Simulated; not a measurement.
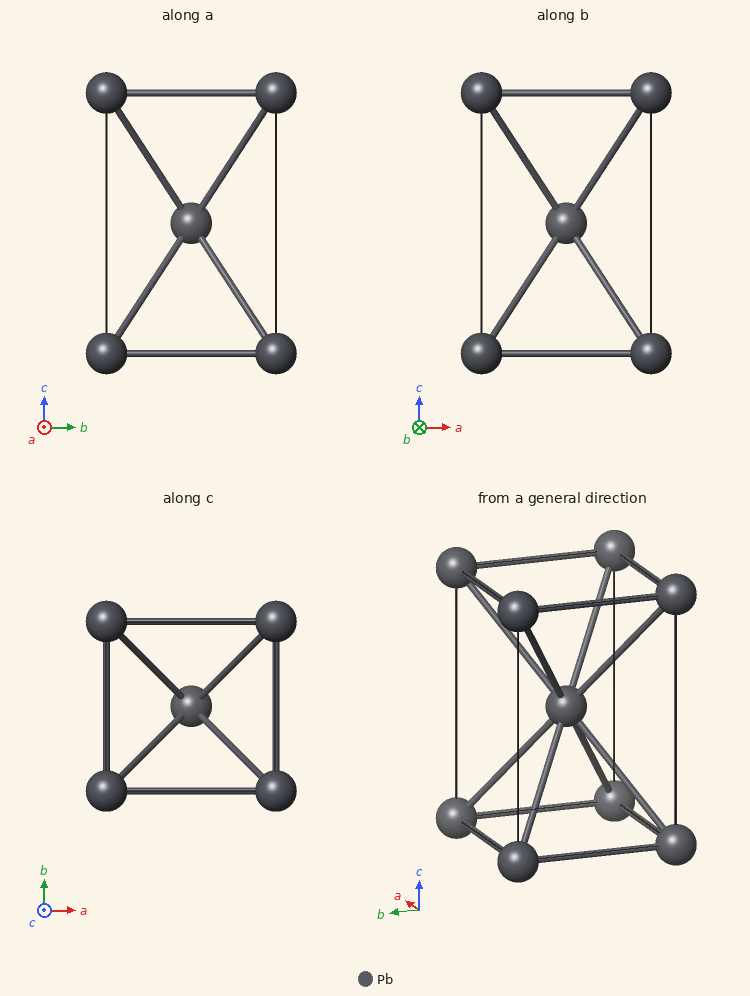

Shown here is a ball-and-stick view of the crystal, taken along the a axis, along the b axis, along the c axis and from a general direction. The parallelepiped is the conventional unit cell.

Lattice: a = 3.213 Å, b = 3.213 Å, c = 4.940 Å, α = 90.00°, β = 90.00°, γ = 90.00°.

Bonding distances used: Pb–Pb up to 3.56 Å (cut-off distances).

Question: How many atoms make up the cell?

Answer: 2 (lead), counting shared atoms by their share.

Question: Identify the Bravais lattice.

Answer: Body-centred tetragonal.

Question: Which of the 230 space groups is it?

Answer: I4/mmm (No. 139), with Pb on 2a.

Question: How do the bonded atoms link up through the crystal?

Answer: The bonds build a three-dimensional framework.

The cell started as a measured structure from the Crystallography Open Database. The cell was then strained or its atoms displaced on purpose. A calculation with the program used it as input.

At this level of theory the cell isn't at rest (compressed, at 9 GPa), so its distances can differ from those at equilibrium, the more so the softer the solid.

Timing: the LDA single point behind this took 2.9 s of wall time on one thread (processor not recorded). The program was a development build.
